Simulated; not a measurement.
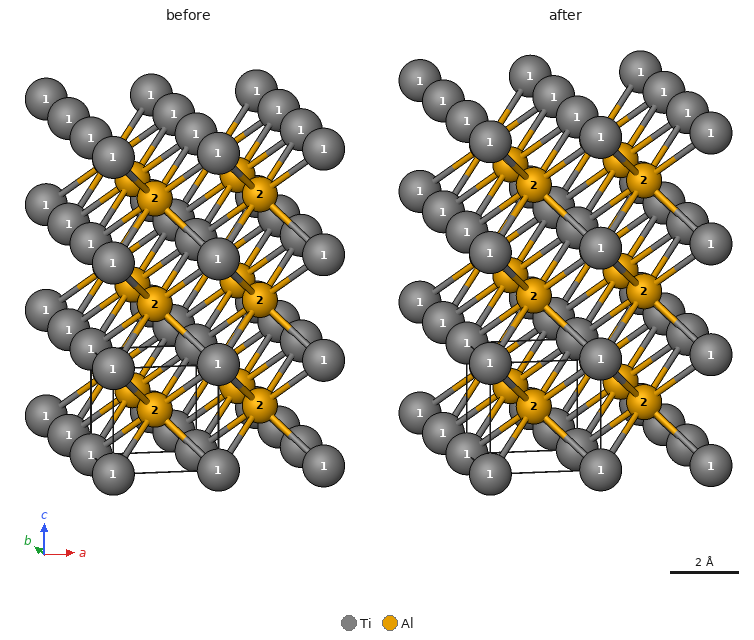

Left: a symmetric starting cell of TiAl. Right: the same structure after one change, at the same scale. The picture is a ball-and-stick view of the cell of the calculation, repeated 2 × 3 × 3 with one cell outlined, seen slightly off an axis.

Theory: DFT PBE, scalar-relativistic, plane waves, PAW. Set-up: plane-wave cutoff 420 eV; k-point mesh 14 × 14 × 14; occupations gaussian; smearing width 0.1 eV; no spin polarisation.

What distinguishes the right structure from the left one?

All lengths are scaled by +4.9 % (volume +15.6 %), the atoms keeping their fractional coordinates. No relaxation follows. The starting cell wasn't computed here and needn't be at equilibrium, so the pressure needn't be due to the change alone.

What does the change do?

The pressure is −11.6 GPa (not all of it need come from the change, since the unchanged cell can be under pressure at this level too). All forces vanish by symmetry. Some distances before and after: Al–Ti 2.753 → 2.889 Å. The space group stays Pm-3m (No. 221).

The PBE single point behind this (2 atoms in its input) took 6.9 s of wall time on one thread (processor not recorded). Command: `dft run input.yaml --threads 1 --pin off --max-ram 1331MiB --backend cpu --events-out ev --progress --plain --runs-dir out`. The program was a development build.
